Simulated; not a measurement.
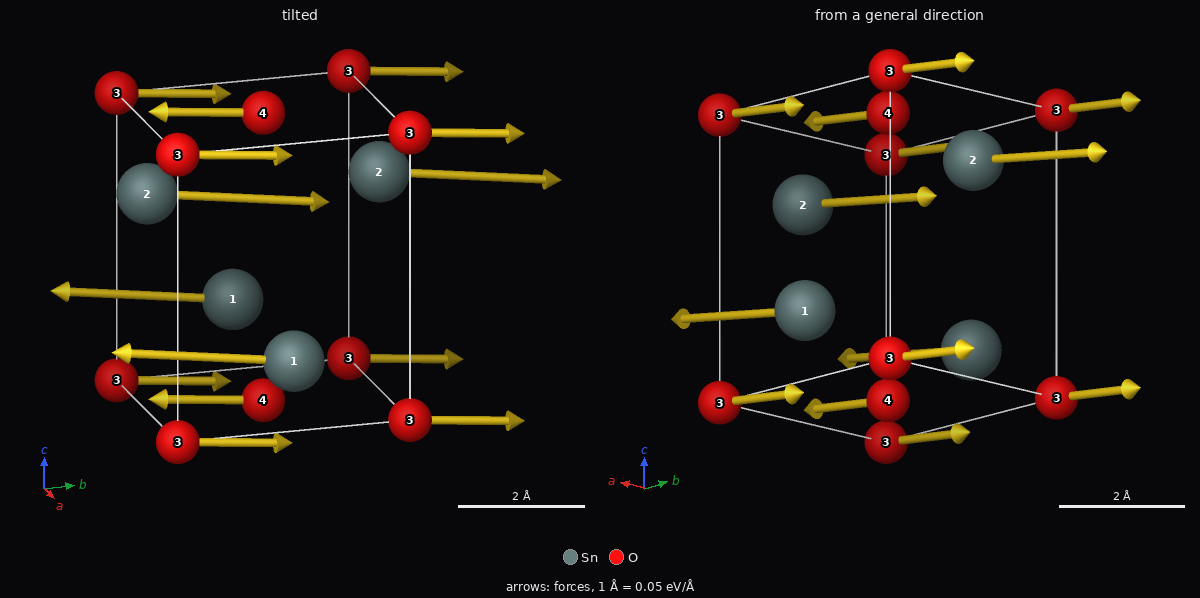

The image is a spheres-only drawing of a crystal, viewed slightly off an axis and from a general direction. Thin lines show the simulation cell, with boundary atoms drawn in all their periodic places. The arrows are the computed forces on the atoms.

System: SnO. Results below were computed with DFT PBE+D3(BJ), scalar-relativistic, plane waves, PAW; the settings were a cutoff energy of 420 eV, the zone sampled with 12×12×10 points, Gaussian smearing of 0.15 eV, no spin polarisation.

**Would an optimiser stop at this geometry?**

No. The atoms still feel forces of up to about 0.13 eV/Å, above a usual threshold of 0.01 to 0.03 eV/Å.

**Name the atom under the greatest force.**

Sn1 and Sn2, about 0.13 eV/Å.

**How do the mean forces compare between the elements?**

Mean magnitudes: about Sn 0.13 eV/Å, O 0.079 eV/Å.

The cell started as a structure as deposited in the Crystallography Open Database. The cell was then strained or its atoms displaced on purpose. A calculation with the program used it as input.

A run of the PBE+D3(BJ) single point behind this (4 atoms in its input) took 29 s of wall time on one thread of Arm Neoverse V2, with a peak memory of 0.73 GiB. The host was shared with other jobs. The program was a development build.
